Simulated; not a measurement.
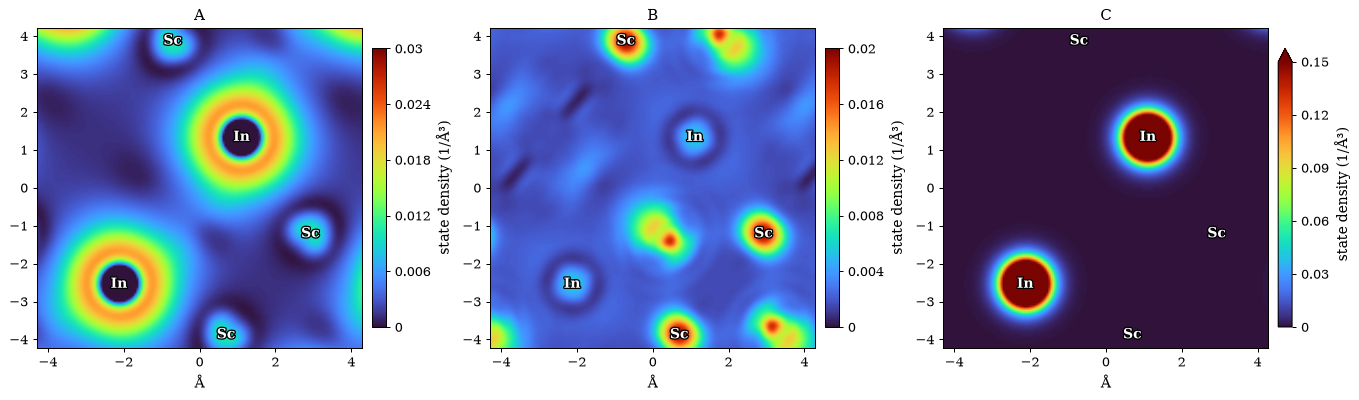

Sc$_{2}$InNi$_{2}$: densities of the states in three energy windows, on the (111) plane of the conventional cell.

Space group P4/mbm; computed without spin polarisation. The cell comes from a database of computed structures, not from a measurement.

Level of theory: DFT PBE, scalar-relativistic, plane waves, PAW.

In a PAW calculation such maps are meaningful between the atoms, not at the nuclei.

### Match the panels to the energy ranges (zero at the Fermi level): −14.30 to −13.91 eV, −8.2 to −5.5 eV and −1.2 to 0.0 eV.

Panel A: −8.2 to −5.5 eV, the lower third of the occupied valence band, mainly In 5s (45 %), Sc 4s (20 %) and Ni 4s (15 %).
Panel B: −1.2 to 0.0 eV, the filled states just under the Fermi level, mainly Ni 3d (60 %), Sc 3d (20 %) and In 5p (10 %).
Panel C: −14.30 to −13.91 eV, a separate group of bands (semicore or deep states), mainly In 4d (over 95 %).
The characters are Löwdin shares on a minimal set of atomic orbitals.

Run time: 91 s on 2 threads of Arm Neoverse N1, with other jobs on the host, peak memory 0.96 GiB.
